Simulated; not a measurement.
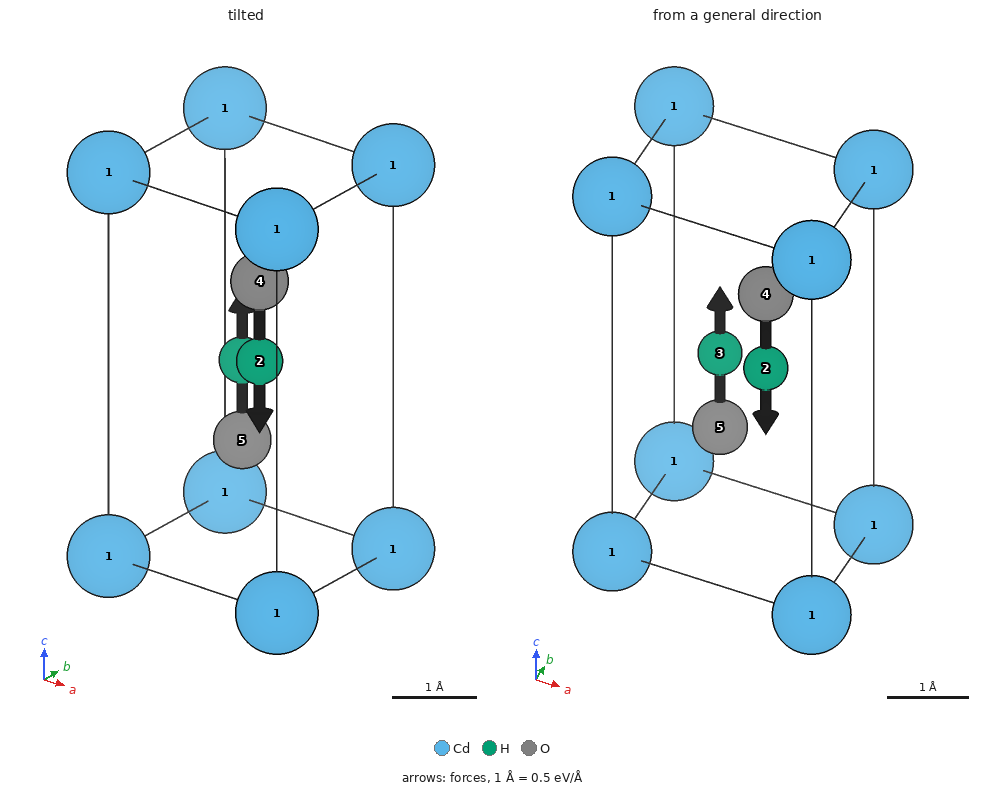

Spheres-only representation of a periodic structure, projected slightly off an axis and from a general direction. Lines trace the edges of the simulation cell. The arrows are the computed forces on the atoms.

System: CdH2O2. Electronic-structure method: DFT PBE+D3(BJ), scalar-relativistic, plane waves, PAW. Parameters: an energy cutoff of 420 eV, a 9×9×6 sampling of the Brillouin zone, Gaussian smearing of 0.05 eV, no spin polarisation.

Are the forces small enough to call this converged?

Answer. No. The atoms still feel forces of up to about 0.77 eV/Å, far above a usual threshold of 0.01 to 0.03 eV/Å.

Which atom carries the strongest force?

Answer. O4 and O5, about 0.77 eV/Å.

The structure was taken from a structure listed in the Materials Project. The cell was then strained or its atoms displaced on purpose. It was run through an electronic-structure code as a DFT input.

The PBE+D3(BJ) single point behind this (5 atoms in its input) needed 2.6 s on one thread (processor not recorded). The program was a development build.
